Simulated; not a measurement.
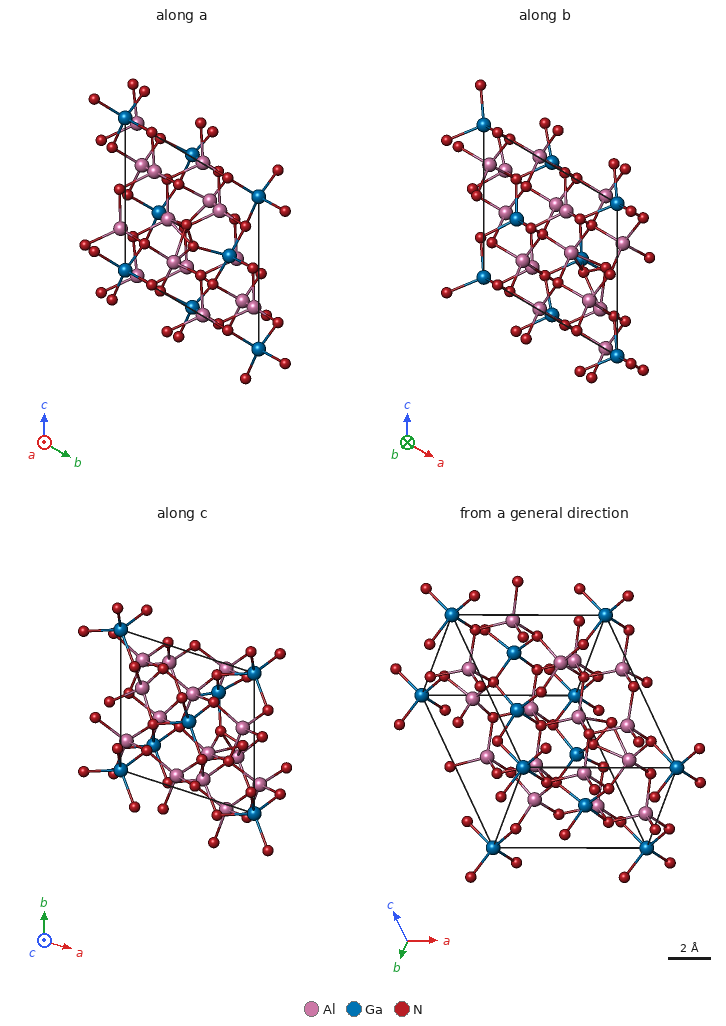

The image is a ball-and-stick drawing of a crystal, viewed along the a axis, along the b axis, along the c axis and from a general direction. Thin lines show the simulation cell, with boundary atoms drawn in all their periodic places. Some atoms of the next cells are drawn as well.

The box has a = 7.45 Å, b = 7.46 Å, c = 8.10 Å, α = 115.35°, β = 115.33°, γ = 94.05°.

The composition is Al₁₂Ga₄N₁₇.

### Give the coordination environment of Ga.

Each Ga has four N in a distorted tetrahedral arrangement at about 1.9 to 2.0 Å.

### Does the bonding give isolated units, chains, sheets or a framework?

The bonds build a three-dimensional framework.

The structure comes from a structure listed in the Materials Project, repeated into a supercell with a point defect put in. The atoms were relaxed in a fixed cell with DFT PBE, scalar-relativistic, plane waves, PAW.

Cost: the PBE relaxation behind this (33 atoms in its input) took 7.9 min of wall time on 4 threads of Intel Xeon at 2.5 GHz (Skylake/Cascade Lake), with a peak memory of 1.2 GiB. The host was shared, so the time is rough. The program was a development build.
